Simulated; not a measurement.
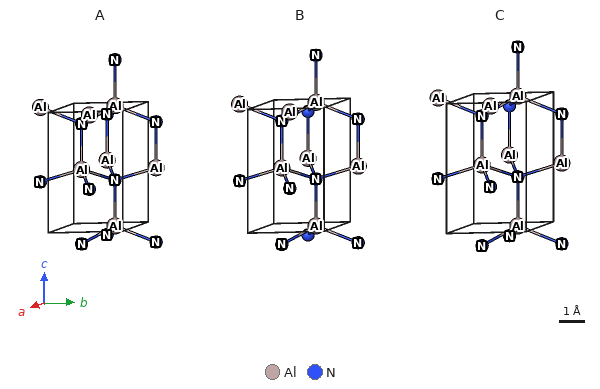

3 geometries from one relaxation of a crystal of AlN (a generated structure, set up in P6_3mc) (coarse preliminary run), in shuffled order. Style: ball-and-stick. Shown: the cell of the calculation, slightly off an axis.

Case: In → Al on all its sites, cell and atoms relaxed.

The calculation used DFT PBE, scalar-relativistic, plane waves, PAW. (plane-wave cutoff 420 eV; k-point mesh 6 × 6 × 4; occupations gaussian; smearing width 0.1 eV; no spin polarisation; cell and atoms relaxed; force threshold 0.05 eV/Å; at most 60 steps)

Put them in the order of the run, from the start to the converged end.

C, B, A. They are steps 0, 1, 5, at +251 meV per atom, +36.6 meV per atom relative to the last. The largest moves relative to the cell, 0.008 Å, are those of Al and N atoms. Largest moves by element: N 0.008 Å, Al 0.008 Å. The volume changes by −18.9 %, with a = b 3.350 → 3.133 Å (−6.5 %), c 5.415 → 5.018 Å (−7.3 %). Some distances before and after: Al–N 2.042 → 1.903 Å, Al–N 2.051 → 1.917 Å. The space group stays P6_3mc (No. 186). Over 4 accepted moves (5 points after the start) the energy falls by 251 meV per atom. Largest force component: 0.031 eV/Å at the start, 0.022 eV/Å at the end. Pressure: −26.81 GPa at the start and −0.42 GPa at the end. The SCF was repeated once at an unchanged geometry on a basis and grid sized afresh for the cell, which shifted the energy by 2.4 meV per atom at most. Cost: 5.2 s on 1 thread of Intel(R) Xeon(R) 6975P-C (Granite Rapids), with other jobs on the host, peak memory 0.37 GiB.
